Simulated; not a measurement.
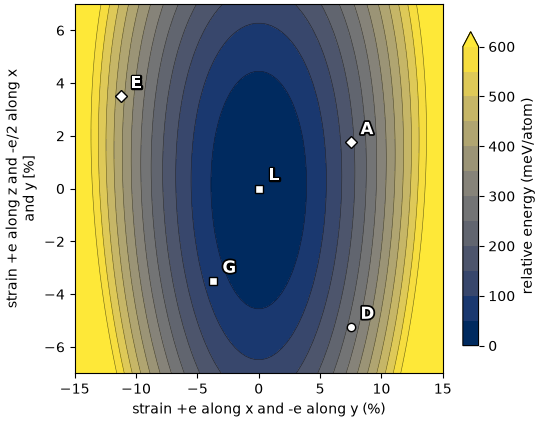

C (Fd-3m, No. 227; 2 atoms in the cell). The energy is mapped over two homogeneous strains (x, y and z along the cube axes). Coordinates scanned: (1) strain +e along x and -e along y; (2) strain +e along z and -e/2 along x and y. Nothing is relaxed (symmetry fixes all fractional coordinates). Grid: 9 × 9 points; 45 points were computed and 36 follow by symmetry. Points are written as (first, second). Energies: meV/atom, counted from the lowest grid point. The band gap closes in part of the range. These are results of DFT LDA, scalar-relativistic, plane waves, PAW, not measurements. Settings: cutoff 520 eV, k-mesh 12×12×12, gaussian smearing 0.05 eV, no spin polarisation.

Drawn: filled contours, one colour for all values above the top of the scale, lettered points. Between grid points the surface is interpolated.

Q: What kind of point is each of A, D, E, G, L: minimum, saddle, maximum or slope?

A: A: on a slope; D: on a slope; E: on a slope; G: on a slope; L: minimum. (In these two coordinates alone; a stationary point may lie a little off the grid point.)

Q: Which space group has the cell at each letter?

A: A: Fddd; D: Fddd; E: Fddd; G: Fddd; L: Fd-3m.

PAW datasets: the set soft_1.

Cost: the run behind this (2 atoms in its input) took 86 s of wall time on one thread of Arm Neoverse V2. The command was `dft run input.yaml --threads 1 --pin off --max-ram 2048MiB --backend cpu --events-out ev --progress --plain --runs-dir out`. The host was shared with other jobs. The program was a development build.
